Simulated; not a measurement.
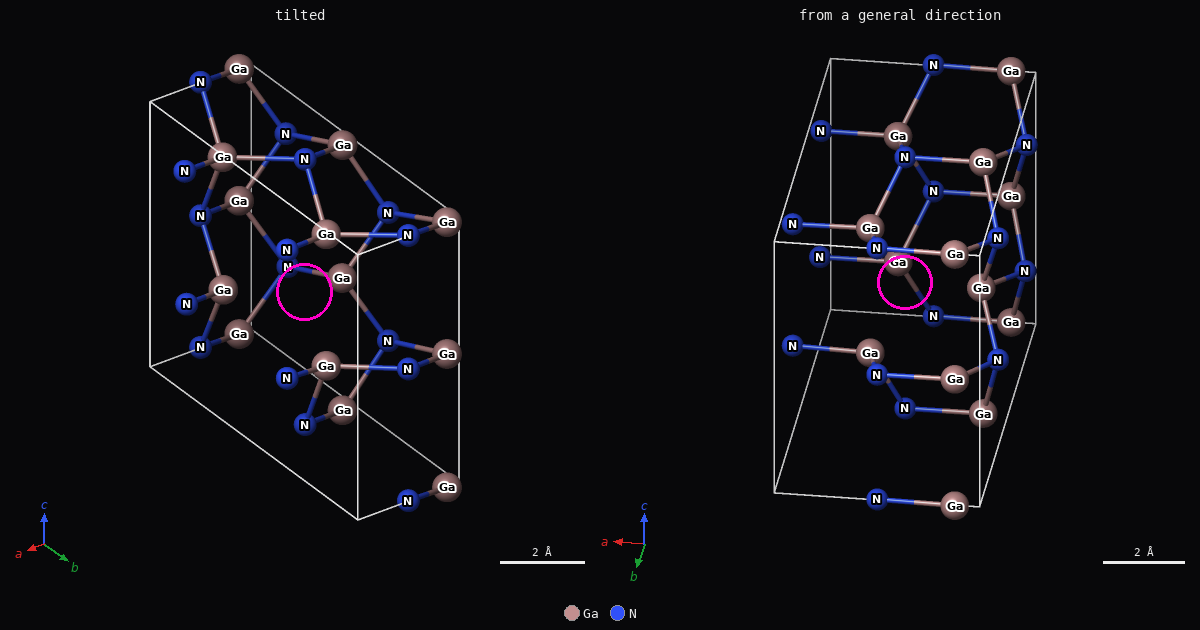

Structure drawing (ball-and-stick), viewed slightly off an axis and from a general direction. The lines enclose the supercell; boundary atoms appear with their images. The host is GaN, in a cell of 16 sites, and the cell carries a charge of +1. A ring marks the defect's site.

> Identify the point defect.

A nitrogen vacancy. Around the empty site lie four Ga at about 1.9 to 2.0 Å.

The atoms were relaxed in the host's cell with DFT PBE, scalar-relativistic, plane waves, PAW.

Time and hardware: the PBE relaxation behind this (15 atoms in its input) took 2.2 s of wall time on 4 threads of AMD EPYC 9R45 (Zen 5), with a peak memory of 0.44 GiB. The machine was shared, and the program was a development build.
